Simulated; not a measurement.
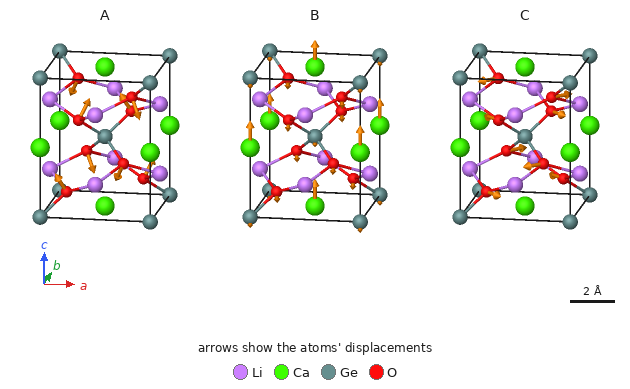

Modes of crystalline Li₂CaGeO₄, space group I-42m (No. 121), at the zone centre. Displacements are drawn as orange arrows; their common scale and sign are arbitrary. The picture is a ball-and-stick view of the conventional cell (2 times the calculation's cell), seen slightly off an axis. Lengths and directions refer to the drawn axes. Only the shorter bonds are drawn.

All numbers below come from DFT PBEsol, scalar-relativistic, plane waves, PAW.

Frequencies are those without the non-analytic (LO–TO) term.

Which are infrared-active and which Raman-active?

Answer. A is A₁, Raman-active by symmetry (301 cm⁻¹). B is B₂, infrared- and Raman-active by symmetry (179 cm⁻¹). C is A₂, silent by symmetry (neither infrared- nor Raman-active) (363 cm⁻¹).

Timing: the PBEsol phonon run behind this took 1.9 min on 2 threads of Arm Neoverse V2, with a peak memory of 0.55 GiB. The host was shared, and the program was a development build.
